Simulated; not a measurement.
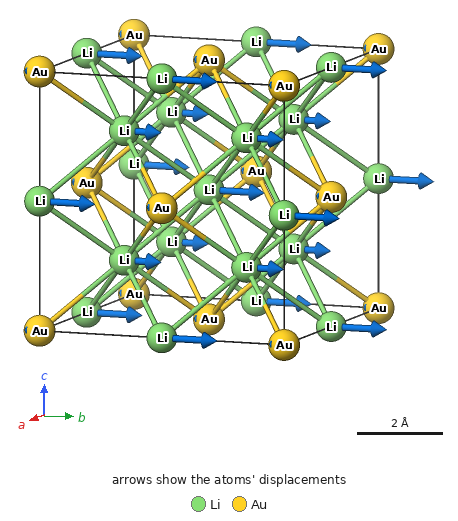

The lowest optical mode of crystalline Li3Au, space group Fm-3m (No. 225), at the zone centre. The blue arrows are the displacements of the atoms (eigenvector over the root of the mass), of arbitrary overall length and sign. The picture is a ball-and-stick view of the conventional cell (4 times the calculation's cell), seen slightly off an axis. Lengths and directions refer to the drawn axes.

The calculation used DFT PBEsol, scalar-relativistic, plane waves, PAW.

Input
```yaml
crystal:
  lattice:
    - [0.0, 3.1105439992, 3.1105439992]
    - [3.1105439992, 0.0, 3.1105439992]
    - [3.1105439992, 3.1105439992, 0.0]
  atoms:
    - { symbol: Li, position: [0.25, 0.25, 0.25] }
    - { symbol: Li, position: [0.75, 0.75, 0.75] }
    - { symbol: Li, position: [0.5, 0.5, 0.5] }
    - { symbol: Au, position: [0.0, 0.0, 0.0] }
basis:
  ecutwfc: 420
kpoints:
  mp_grid: { grid: [12, 12, 12] }
hamiltonian:
  xc: pbesol
scf:
  occupations: { method: fermi_dirac, width: 0.15 }
output:
  eigenvalues: true
phonons:
  method: dfpt
  eigenvectors: true
```

Run as
```bash
dft run input.yaml --threads 1 --pin off --max-ram 3072MiB --backend cpu --events-out ev --progress --plain --runs-dir out
```

The frequencies depend somewhat on the k-mesh and the smearing.

Is the structure stable against all modes at this point?

Answer. Yes: this softest mode has a real frequency, and so have all others here. That speaks for this wave vector alone: the rest of the zone wasn't checked in this run. This is the T₁u mode (triply degenerate; one member of the set is drawn) at 174 cm⁻¹, the lowest optical level, infrared-active by symmetry. The Li (4b) and Li (8c) sublattices move against the Au sublattice, along b; the kinetic energy is shared as Li 91 %, Au 9 %. The crystal is a metal, so free carriers screen the infrared response.

Run time: a run of the PBEsol phonon calculation behind this took 1.9 min on one thread of Arm Neoverse N1, with a peak memory of 0.78 GiB. The host was shared, so the time is rough. The program was a development build.
